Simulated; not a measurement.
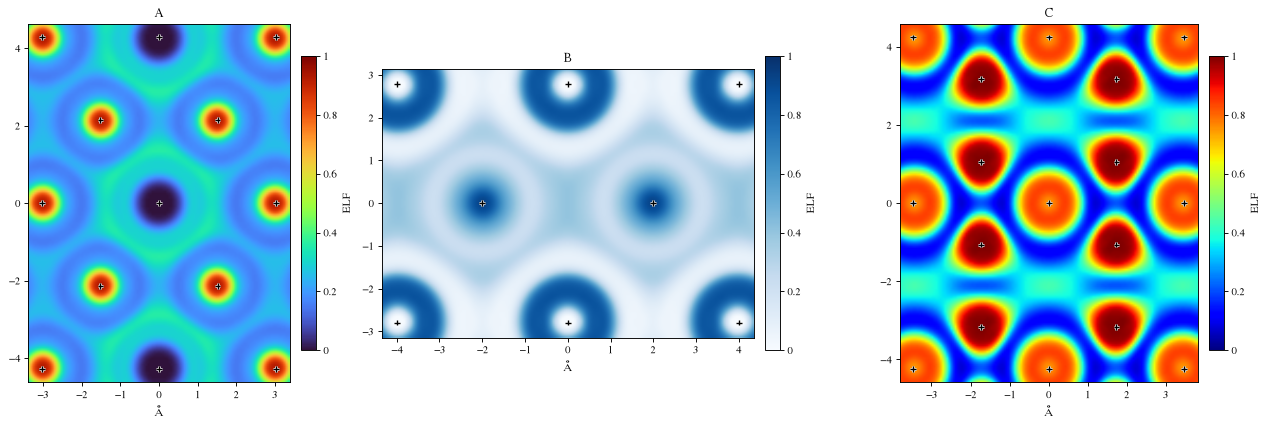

The ELF of 3 systems, each on a plane through atoms (crosses mark nuclei in the plane).

Method: DFT PBEsol, scalar-relativistic, plane waves, PAW.

System 1: HfH2, the (010) plane of the conventional cell. Space group I4/mmm.

```yaml
crystal:
  lattice:
    - [3.46427, 0.00000, 0.00000]
    - [0.00000, 3.46427, 0.00000]
    - [0.00000, 0.00000, 4.23767]
  atoms:
    - { symbol: Hf, position: [0.00000, 0.00000, 0.00000] }
    - { symbol: Hf, position: [0.50000, 0.50000, 0.50000] }
    - { symbol: H, position: [0.00000, 0.50000, 0.25000] }
    - { symbol: H, position: [0.50000, 0.00000, 0.75000] }
    - { symbol: H, position: [0.50000, 0.00000, 0.25000] }
    - { symbol: H, position: [0.00000, 0.50000, 0.75000] }
```

System 2: Cu3Sn, the (011) plane of the conventional cell. Space group Fm-3m; a structure from a database of computed crystals, not necessarily the ambient phase; computed without spin polarisation.

```
CELL_PARAMETERS angstrom
6.05209 0.00000 0.00000
0.00000 6.05209 0.00000
0.00000 0.00000 6.05209
ATOMIC_POSITIONS crystal
Cu 0.00000 0.00000 0.50000
Cu 0.00000 0.50000 0.00000
Cu 0.50000 0.50000 0.50000
Cu 0.50000 0.00000 0.00000
Cu 0.25000 0.25000 0.75000
Cu 0.25000 0.75000 0.25000
Cu 0.75000 0.75000 0.75000
Cu 0.75000 0.25000 0.25000
Cu 0.75000 0.25000 0.75000
Cu 0.75000 0.75000 0.25000
Cu 0.25000 0.75000 0.75000
Cu 0.25000 0.25000 0.25000
Sn 0.50000 0.00000 0.50000
Sn 0.50000 0.50000 0.00000
Sn 0.00000 0.50000 0.50000
Sn 0.00000 0.00000 0.00000
```

System 3: SrCd, the (101) plane of the conventional cell. Space group P4/mmm; changed on purpose from its base cell (uniaxial strain along a, b, c and atoms relaxed: -2.0 %).

Q: Which map belongs to which system?

A: Panel A is system 2, Cu3Sn: the plane holds Cu and Sn. Cu–Cu (2.62 Å): the ELF is about 0.25 at the midpoint: no localised pair shows between them. Panel B is system 3, SrCd: the plane holds Sr and Cd. Sr–Cd (3.44 Å): the ELF is about 0.15 at the midpoint: no shared electron pair shows on this line. Panel C is system 1, HfH2: the plane holds Hf and H. Hf–H (2.03 Å): the ELF climbs to about 1 towards the hydrogen.

Wall-clock times: PBEsol single point (8 atoms), 60 s on 2 threads; PBEsol cell relaxation (2 runs, 2 to 3 atoms), 57 to 67 s each on one thread. They ran on Arm Neoverse V1 or Arm Neoverse V2. Launch command of the longest: `dft run input.yaml --threads 1 --pin off --max-ram 2560MiB --backend cpu --events-out ev --progress --plain --runs-dir out`. This isn't a like-for-like benchmark. The hosts were shared with other jobs. The program was a development build.
